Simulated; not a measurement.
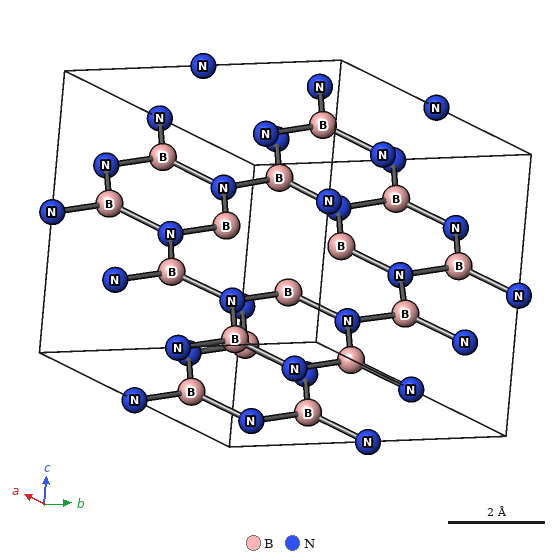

Drawn in the ball-and-stick manner and seen from a general direction. Thin lines show the supercell, with boundary atoms drawn in all their periodic places. The host is BN, in a cell of 32 sites, and the cell carries a charge of +2.

### Where does the cell differ from the host, and how?

A nitrogen vacancy. Around the empty site lie three B at about 1.4 Å.

Computational set-up: unnamed code, DFT PBE+D3(BJ), scalar-relativistic, plane waves, PAW, plane waves to 420 eV, a 2×2×2 grid in reciprocal space, Gaussian smearing of 0.01 eV, collinear spins.

### Does the defective cell carry a moment?

Yes, a net moment of 1.0 μB per cell in this solution, though bands are partly filled on the k-mesh, so it needn't be a moment of the defect.

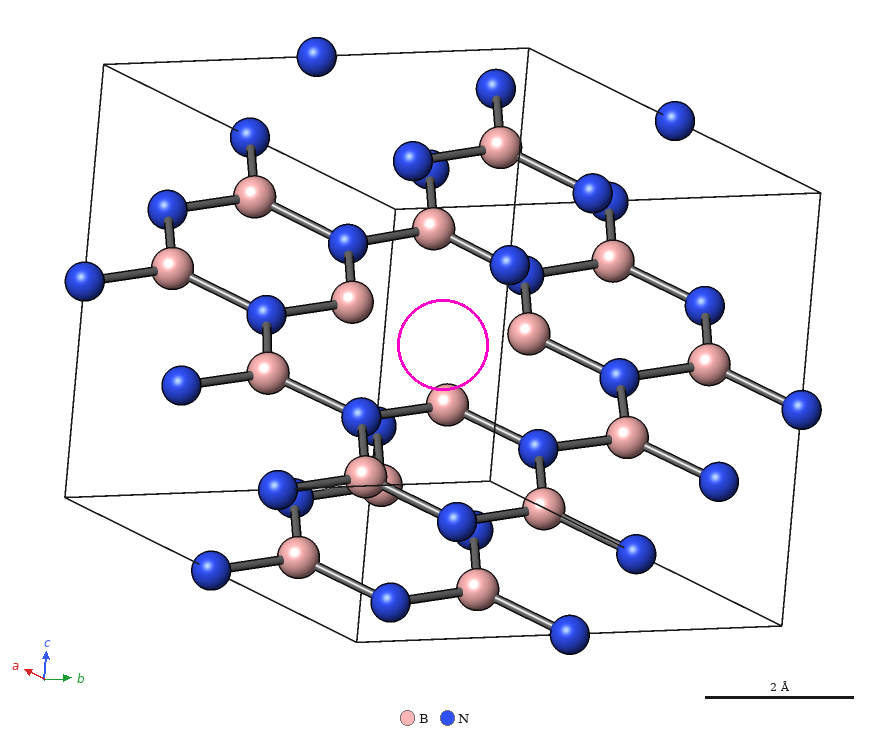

The same cell with a ring at the defect's site.

The atoms were relaxed in the host's cell with DFT PBE+D3(BJ), scalar-relativistic, plane waves, PAW.

The PBE+D3(BJ) relaxation behind this (31 atoms in its input) took 57 s on 4 threads of AMD EPYC 7R43 (Zen 3), with a peak memory of 0.88 GiB. The machine was shared, so the time is rough. The program was a development build.
